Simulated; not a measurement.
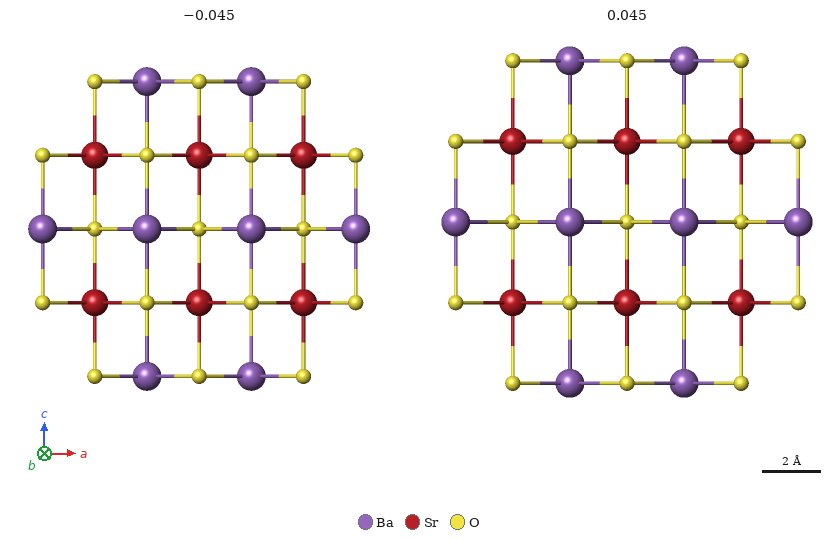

Solid BaSrO2 (set up in P4/mmm), under equal strain along all axes (cell held, atoms fixed by symmetry), with energies (extrapolated to zero smearing) counted from the relaxed crystal, which is the row at zero. The picture shows the first and the last member. Style: ball-and-stick. Shown: the cell of the calculation, repeated 2 × 1 × 1 with one cell outlined, along the b axis.

Computed with an electronic-structure code: DFT PBE, scalar-relativistic, plane waves, PAW. Settings: plane-wave cutoff 420 eV; k-point mesh 8 × 8 × 6; occupations gaussian; smearing width 0.02 eV; no spin polarisation.

| strain | energy (meV/atom) | a (Å) | c (Å) | band gap (eV) |
| --- | --- | --- | --- | --- |
| −0.045 | 99.46 | 3.650 | 5.156 | 1.76 |
| −0.03 | 41.83 | 3.708 | 5.237 | 1.97 |
| −0.015 | ? | ? | ? | ? |
| 0.0 | 0.00 | 3.822 | 5.399 | 2.29 |
| 0.015 | 8.92 | 3.880 | 5.480 | 2.41 |
| 0.03 | 33.90 | 3.937 | 5.561 | 2.51 |
| 0.045 | 72.49 | 3.994 | 5.642 | 2.53 |

Fill in the missing row.

Answer. A parabola through three neighbouring rows (−0.045, −0.03, 0.0) gives, with Lagrange weights, (−0.3333)(99.46) + (1.0000)(41.83) + (0.3333)(0.00) = 8.68 meV/atom. The calculation gives 9.91 meV/atom (a = 3.765 Å, c = 5.318 Å). The estimate is 1.23 meV/atom too low. For the gap a parabola through the rows −0.045, −0.03, 0.0 gives 2.15 eV, and the calculation 2.15 eV (semilocal gaps, lower than measured ones as a rule). From the first member to the last: Ba–O 2.578 → 2.821 Å, O–Sr 2.578 → 2.821 Å.

The whole series:

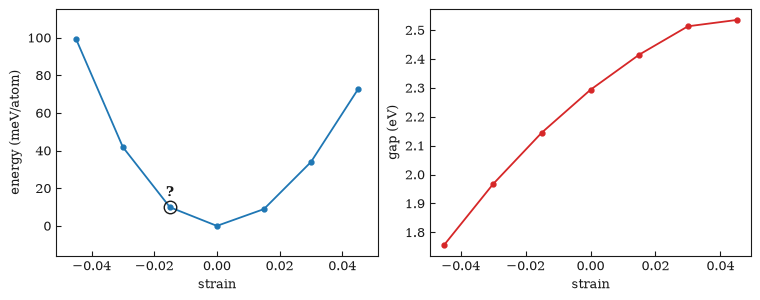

Timing: 7 of the runs behind this (PBE single point; inputs of 4 atoms) took 4.6 to 8.5 s of wall time each (median 6.1 s), on one thread of Arm Neoverse V1 or Arm Neoverse V2. Launch command: `dft run input.yaml --threads 1 --pin off --max-ram 2560MiB --backend cpu --events-out ev --progress --plain --runs-dir out`. The hosts were shared with other jobs. The program was a development build.
